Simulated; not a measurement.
**Geometry relaxation of CuPt₁₆Se₃₂ (charge +1) (part 1 of 4)**

The run: geometry relaxation of CuPt₁₆Se₃₂ (defect cell, 49 atoms in the cell, total charge +1). Method and program: DFT PBE, scalar-relativistic, plane waves, PAW, spin-polarised.

The structure derives from a Materials Project entry. It belongs to a series of runs on one base structure; here: Cu interstitial, charge +1, atoms relaxed at the host's cell.

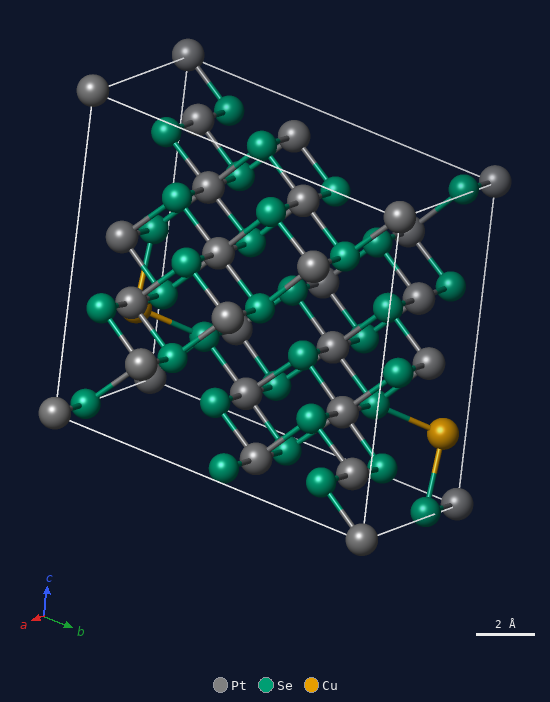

Figure 1. The structure as given in the input (ball-and-stick view of the cell of the calculation, seen slightly off an axis). An atom can appear more than once, as a periodic image. Near neighbours in the periodic cell (some may lie outside the picture): Pt has 6 Se at 2.52 to 2.59 Å; Se has 3 Pt at 2.52 to 2.54 Å; Se has 1 Cu at 2.77 to 2.83 Å and 3 Pt at 2.53 to 2.59 Å; Cu has 6 Se at 2.77 to 2.83 Å.

Input:
```yaml
crystal:
  lattice:
    - [-7.5031189406, -6.4978916102, 6.5013319091]
    - [7.5031189406, -6.4978916102, -6.5013319091]
    - [7.5031189406, 6.4978916102, 6.5013319091]
  atoms:
    - { symbol: Pt, position: [0.7422666186, 0.1231943099, 0.3666739242] }
    - { symbol: Pt, position: [0.497788265, 0.7504410172, 0.2466206493] }
    - { symbol: Pt, position: [0.7422666186, 0.3755926944, 0.6190723087] }
    - { symbol: Pt, position: [0.4946008671, -0.0001982365, 0.4947991036] }
    - { symbol: Pt, position: [0.2440144258, 0.6247690723, 0.3701675344] }
    - { symbol: Pt, position: [0.7577333814, 0.6244073056, 0.8809276913] }
    - { symbol: Pt, position: [0.002211735, 0.2495589828, 0.2533793507] }
    - { symbol: Pt, position: [0.497788265, 0.2511676158, 0.7473472479] }
    - { symbol: Pt, position: [0.2440144258, 0.8738468914, 0.6192453535] }
    - { symbol: Pt, position: [0.7577333814, 0.8768056901, 0.1333260758] }
    - { symbol: Pt, position: [-0.0050341345, 0.4995866033, 0.4953792621] }
    - { symbol: Pt, position: [0.5050341345, 0.5004133967, 0.0046207379] }
    - { symbol: Pt, position: [0.2559855742, 0.1261531086, 0.8807546465] }
    - { symbol: Pt, position: [0.002211735, 0.7488323842, 0.7526527521] }
    - { symbol: Pt, position: [0.2559855742, 0.3752309277, 0.1298324656] }
    - { symbol: Pt, position: [0.0053991329, 0.0001982365, 0.0052008964] }
    - { symbol: Se, position: [0.066735132, 0.9184323841, 0.6547581484] }
    - { symbol: Se, position: [0.8140111836, 0.5448989309, 0.5227183023] }
    - { symbol: Se, position: [0.0723929192, 0.1669287514, 0.9054641678] }
    - { symbol: Se, position: [0.8215818357, 0.792037137, 0.7813387173] }
    - { symbol: Se, position: [0.5655923555, 0.422103536, 0.6523465822] }
    - { symbol: Se, position: [0.066735132, 0.4119769836, 0.1483027479] }
    - { symbol: Se, position: [0.3090874192, 0.0421445472, 0.5154123625] }
    - { symbol: Se, position: [0.8215818357, 0.0402431185, 0.0295446987] }
    - { symbol: Se, position: [0.5772422238, 0.6695947488, 0.907647475] }
    - { symbol: Se, position: [0.0592868687, 0.6653660925, 0.3939207762] }
    - { symbol: Se, position: [0.3182274755, 0.2932174177, 0.7793121513] }
    - { symbol: Se, position: [0.8140111836, 0.2912928813, 0.2691122527] }
    - { symbol: Se, position: [0.5655923555, 0.9132457733, 0.1434888194] }
    - { symbol: Se, position: [0.3182274755, 0.5389153242, 0.0250100578] }
    - { symbol: Se, position: [0.5506057778, 0.163156172, 0.3874496058] }
    - { symbol: Se, position: [0.3090874192, 0.7936750566, 0.266942872] }
    - { symbol: Se, position: [0.6859888164, 0.7087071187, 0.2308877473] }
    - { symbol: Se, position: [0.4407131313, 0.3346339075, 0.1060792238] }
    - { symbol: Se, position: [0.6784181643, 0.9597568815, 0.4704553013] }
    - { symbol: Se, position: [0.433264868, 0.5880230164, 0.3516972521] }
    - { symbol: Se, position: [0.1909125808, 0.2063249434, 0.233057128] }
    - { symbol: Se, position: [0.6784181643, 0.207962863, 0.7186612827] }
    - { symbol: Se, position: [0.9493942222, 0.836843828, 0.1125503942] }
    - { symbol: Se, position: [0.4276070808, 0.8330712486, 0.5945358322] }
    - { symbol: Se, position: [0.1817725245, 0.4610846758, 0.4749899422] }
    - { symbol: Se, position: [0.6859888164, 0.4551010691, 0.9772816977] }
    - { symbol: Se, position: [0.9344076445, 0.0867542267, 0.3565111806] }
    - { symbol: Se, position: [0.433264868, 0.0815676159, 0.8452418516] }
    - { symbol: Se, position: [0.1817725245, 0.7067825823, 0.7206878487] }
    - { symbol: Se, position: [0.9227577762, 0.3304052512, 0.592352525] }
    - { symbol: Se, position: [0.1909125808, 0.9578554528, 0.9845876375] }
    - { symbol: Se, position: [0.9344076445, 0.577896464, 0.8476534178] }
    - { symbol: Cu, position: [0.25, 0.0, 0.25], spin: 2.0 }
  host:
    lattice:
      - [3.7515594703, 0.0, 0.0]
      - [-1.8757797351, 3.2489458051, 0.0]
      - [0.0, 0.0, 6.5013319091]
    atoms:
      - { symbol: Pt, position: [0.0, 0.0, 0.0] }
      - { symbol: Se, position: [0.6666666667, 0.3333333333, 0.7990307175] }
      - { symbol: Se, position: [0.3333333333, 0.6666666667, 0.2009692825] }
total_charge: 1
basis:
  ecutwfc: 420
  xc_grid: 2
kpoints:
  mp_grid: { grid: [2, 2, 2], shift: [0.5, 0.5, 0.5] }
hamiltonian:
  xc: pbe
scf:
  occupations: { method: gaussian, width: 0.01 }
output:
  forces: true
  stress: false
  eigenvalues: true
  populations: true
  charged_corrections:
    defect_position: [0.25, 0.0, 0.25]
    epsilon: [[17.683, 0.0, 0.0], [0.0, 17.683, 0.0], [0.0, 0.0, 5.238]]
  write_density: true
  write_potential: true
  elf: true
  volumetric_format: npy
magnetization:
  spin_polarized: true
relax:
  adjacent_minimum: "off"
  f_tol: 0.025
  max_steps: 45
```

Launch command:
```bash
dft run input.yaml --threads 4 --pin off --max-ram 10240MiB --backend cpu --events-out ev --progress --plain --runs-dir out
```

Log:
```
Engine: dft, x86_64-unknown-linux-gnu
Pseudopotentials: kind: paw
Pseudopotential: Pt, paw, valence charge 18, recommended cutoff 420 eV (normal), Pt.paw
Pseudopotential: Se, paw, valence charge 16, recommended cutoff 420 eV (normal), Se.paw
Pseudopotential: Cu, paw, valence charge 19, recommended cutoff 420 eV (normal), Cu.paw
Functional definition: PBE
  parameter kappa = 0.804
  parameter beta = 0.06672455060314922
  exchange = pbe_x(kappa = kappa, mu = beta*pi^2/3)
  correlation = pbe_c(beta = beta)
Crystal: 49 atoms, lattice volume = 1267.876 Å³
Basis set: ecut = 420 eV, 24813 PW (Γ), exchange–correlation on 160×160×160 points (8 copies of the dense FFT grid, shifted against one another)
Bands: 492, of which v1, the nominal top of the filled ones, is band 409 counted from 1 (408 counted from 0)
Symmetry: 4 space group operations
Space group: C2/m (ITA 12), of the structure as read, at distance tolerance 1.1e-4 Å
Magnetic group: BNS 12.58 (UNI 65), of the structure as read, at distance tolerance 1.1e-4 Å
k-points: 4 of 8
Non-local potential: Pt, projectors of the file, l = 0: 3, l = 1: 2, l = 2: 2, l = 3: 1
Non-local potential: Se, projectors of the file, l = 0: 2, l = 1: 2, l = 2: 3, l = 3: 1
Non-local potential: Cu, projectors of the file, l = 0: 3, l = 1: 2, l = 2: 3, l = 3: 1
PAW form: soft (Blöchl's): semilocal exchange-correlation on the pseudo side does not see the compensation charge
PAW one-centre angular grid: Pt, 590 points (default); XC on 64 Gauss nodes
PAW one-centre angular grid: Se, 590 points (default); XC on 64 Gauss nodes
PAW one-centre angular grid: Cu, 590 points (default); XC on 64 Gauss nodes
Initial density: superposition of atomic densities (chi_scale 0.1, normalization cell, long waves kept (reshape's long-wave potential 0.25 eV rms))
Starting moments: Σ|m| = 2 μB on 1 of 49 sites
Initial wavefunctions: pseudopotential atomic-orbital guess
Functional: x = pbe(κ = 0.804, μ = 0.2195149727645171), c = pbe(β = 0.06672455060314922)
SCF iter   1: F=—  HF=-382045.547246 eV  |F-HF|=—  |Δ(HF+E_count)|=         —  Δρ=5.31e-2 (↑3.92e-2 ↓5.31e-2)  dr2=8.92e1  dr2_m=8.14e0  M=0.000 μB ∫|m|=0.197 μB  β_m=0.30  ethr=3.10e-3  ⟨swp⟩=5.1  Hψ=13064  notcnv=0  defer=152
preconditioner: auto → Resta (q_TF=auto, 2.536 Å⁻¹)  ε∞=5.3  [insulator: Δε(μ)=0.426 eV  Ē_g=9.533 eV  σ=0.010 eV  W_gap=1.00  n_scr=338 (ndim 8)  ℏωp=19.8 eV  f_vac=0.207  D(μ)=0.00/eV (n_scr^D=0)  ε∞_Penn≈5.3]
spin=Collinear: Resta preconditioning applied to the charge; magnetization (m = ρ↑ − ρ↓) channel mixes plain (no charge-response kernel on spin).
SCF iter   2: F=—  HF=-382032.109221 eV  |F-HF|=—  |Δ(HF+E_count)|=    1.34e1  Δρ=2.61e-2 (↑2.34e-2 ↓2.61e-2)  dr2=1.02e1  dr2_m=3.84e0  M=0.000 μB ∫|m|=0.212 μB  β_m=0.30  ethr=3.10e-3  ⟨swp⟩=2.0  Hψ=7834  notcnv=0  defer=630
SCF iter   3: F=—  HF=-382030.901632 eV  |F-HF|=—  |Δ(HF+E_count)|=    1.21e0  Δρ=1.60e-2 (↑1.60e-2 ↓1.53e-2)  dr2=2.25e0  dr2_m=1.91e0  M=0.000 μB ∫|m|=0.209 μB  β_m=0.30  ethr=1.25e-3  ⟨swp⟩=2.0  Hψ=4710  notcnv=0  defer=630
SCF iter   4: F=—  HF=-382030.835761 eV  |F-HF|=—  |Δ(HF+E_count)|=   6.59e-2  Δρ=9.39e-3 (↑9.39e-3 ↓9.36e-3)  dr2=3.20e-1  dr2_m=9.75e-1  M=0.000 μB ∫|m|=0.193 μB  β_m=0.30  ethr=2.75e-4  ⟨swp⟩=2.6  Hψ=7234  notcnv=0  defer=629
SCF iter   5: F=—  HF=-382030.891568 eV  |F-HF|=—  |Δ(HF+E_count)|=   5.58e-2  Δρ=8.72e-3 (↑8.72e-3 ↓4.42e-3)  dr2=2.70e-1  dr2_m=4.88e-1  M=0.000 μB ∫|m|=0.191 μB  β_m=0.30  ethr=3.91e-5  ⟨swp⟩=2.4  Hψ=7075  notcnv=0  defer=629
SCF iter   6: F=—  HF=-382030.907016 eV  |F-HF|=—  |Δ(HF+E_count)|=   1.54e-2  Δρ=6.47e-3 (↑6.47e-3 ↓3.70e-3)  dr2=1.39e-1  dr2_m=2.91e-1  M=0.000 μB ∫|m|=0.139 μB  β_m=0.30  ethr=3.30e-5  ⟨swp⟩=1.8  Hψ=4248  notcnv=0  defer=628
SCF iter   7: F=—  HF=-382030.918250 eV  |F-HF|=—  |Δ(HF+E_count)|=   1.12e-2  Δρ=4.03e-3 (↑4.03e-3 ↓3.72e-3)  dr2=1.22e-2  dr2_m=1.72e-1  M=0.000 μB ∫|m|=0.100 μB  β_m=0.30  ethr=1.70e-5  ⟨swp⟩=3.0  Hψ=4545  notcnv=0  defer=628
Mixer restart at iter 7: flushing history
spin-set hold released at iteration 7 (site moments contracting): the magnetisation degrees of freedom join the quasi-Newton model from the next iteration; the mixer history was flushed
SCF iter   8: F=—  HF=-382030.930951 eV  |F-HF|=—  |Δ(HF+E_count)|=   1.27e-2  Δρ=2.98e-3 (↑2.83e-3 ↓2.98e-3)  dr2=6.48e-3  dr2_m=9.65e-2  M=0.000 μB ∫|m|=0.078 μB  β_m=0.65  ethr=1.49e-6  ⟨swp⟩=2.0  Hψ=5611  notcnv=0  defer=628
SCF iter   9: F=—  HF=-382030.960791 eV  |F-HF|=—  |Δ(HF+E_count)|=   2.98e-2  Δρ=1.38e-3 (↑1.38e-3 ↓1.16e-3)  dr2=6.29e-2  dr2_m=1.43e-4  M=0.000 μB ∫|m|=0.013 μB  β_m=0.46  ethr=7.92e-7  ⟨swp⟩=2.9  Hψ=6803  notcnv=0  defer=628
SCF iter  10: F=—  HF=-382030.950253 eV  |F-HF|=—  |Δ(HF+E_count)|=   1.05e-2  Δρ=2.62e-4 (↑2.49e-4 ↓2.62e-4)  dr2=3.07e-3  dr2_m=1.71e-5  M=0.000 μB ∫|m|=0.010 μB  β_m=0.47  ethr=7.92e-7  ⟨swp⟩=3.0  Hψ=7308  notcnv=0  defer=628
SCF iter  11: F=—  HF=-382030.950362 eV  |F-HF|=—  |Δ(HF+E_count)|=   1.09e-4  Δρ=8.70e-5 (↑8.70e-5 ↓7.38e-5)  dr2=4.68e-4  dr2_m=7.97e-6  M=0.000 μB ∫|m|=0.007 μB  β_m=0.67  ethr=3.75e-7  ⟨swp⟩=2.0  Hψ=6052  notcnv=0  defer=628
SCF iter  12: F=—  HF=-382030.950783 eV  |F-HF|=—  |Δ(HF+E_count)|=   4.21e-4  Δρ=3.52e-5 (↑3.52e-5 ↓2.86e-5)  dr2=1.06e-4  dr2_m=5.15e-7  M=0.000 μB ∫|m|=0.002 μB  β_m=0.84  ethr=5.72e-8  ⟨swp⟩=2.0  Hψ=4529  notcnv=0  defer=628
SCF iter  13: F=—  HF=-382030.950910 eV  |F-HF|=—  |Δ(HF+E_count)|=   1.27e-4  Δρ=4.60e-5 (↑4.31e-5 ↓4.60e-5)  dr2=7.79e-5  dr2_m=2.95e-8  M=0.000 μB ∫|m|=0.000 μB  β_m=0.80  ethr=1.30e-8  ⟨swp⟩=2.0  Hψ=6580  notcnv=0  defer=628
SCF iter  14: F=-382030.950917 eV  HF=-382030.950917 eV  |F-HF|=1.88e-7  |Δ(HF+E_count)|=   7.15e-6  Δρ=8.00e-6 (↑8.00e-6 ↓4.50e-6)  dr2=2.36e-6  dr2_m=1.11e-7  M=0.000 μB ∫|m|=0.000 μB  ethr=1.91e-9  ⟨swp⟩=16.1  Hψ=34100  notcnv=0
WARN: the starting moments were not kept: the SCF closed with an absolute magnetisation of 3.8e-4 μB, where they sum to 2 μB in size (1 site). That is at most 0.1 of that sum. Measured as dr2_m measures the in/out step, that magnetisation stands 2.2e-8 eV from none, at or under the dr2_threshold of 1.6e-5 eV: it is no larger than a step whose dr2_m would equal this threshold. The system may hold no moment; this SCF shows only that its start led to no more than that. To try another start: raise the starting moments (crystal.atoms[].spin, magnetization.per_species, magnetization.initial_magnetization, or on a non-collinear deck that types none of these the spinor_matrix: blocks that start its atoms; where the total moment is fixed, keep their sum and leave initial_magnetization as it is; typed ones take the place of any that the run laid by itself, positive ones on a crystal's lanthanoids without a Hubbard term where scf.initial_density.shell_occupations: [] is typed) or, if the notice of its spin-set hold's release reads "site moments contracting" or "site moments show no strong build", lengthen the hold (scf.mixing.spin_hold: { on: { confirm: 4 } }). Each may lead to a state that holds a moment. A second SCF, from the converged charge density, with the starting moments and any scf.initial_density.shell_occupations laid on it anew, would have followed, and was not run: the deck does not ask for one (magnetization.retry_lost_moments is false, the default). To let it run, set magnetization.retry_lost_moments: true and run the deck again, where that key's refused combinations let it; where memory then withholds it, that run's warning says so.
SCF 1 converged in 14 iterations: F = -382030.950917 eV  dr2 = 2.36e-6
  greatest PAW one-centre occupation: 1.000 electrons in one spin orbital (limit 2), on the Pt atom at site 11 (counted from 0), in its partial waves of l = 0
relax step   1: F+E_penalty+E_count = -382030.95091707 eV  Δ(F+E_penalty+E_count) = +0.000e0 eV  max|allowed force component| = 1.253e-1 eV/Å  Δτ_max = 0.0000 Å  (14 SCF iters, dr2 threshold 1.56e-5 eV, accepted)
Initial density: handed on by an earlier stage of this run
Starting moments: Σ|m| = 2 μB on 1 of 49 sites; this step starts from the density that it was given
Initial wavefunctions: those handed on with the density
iter 1 solved again at ethr=5.98e-6 eV; its pass at ethr=3.10e-3 eV (dr2=4.89e-2 eV) is discarded
```

The PBE relaxation behind this (49 atoms in its input) took 3.3 min of wall time on 4 threads of AMD EPYC 9R45 (Zen 5), with a peak memory of 7.5 GiB. The machine was shared, and the program was a development build.
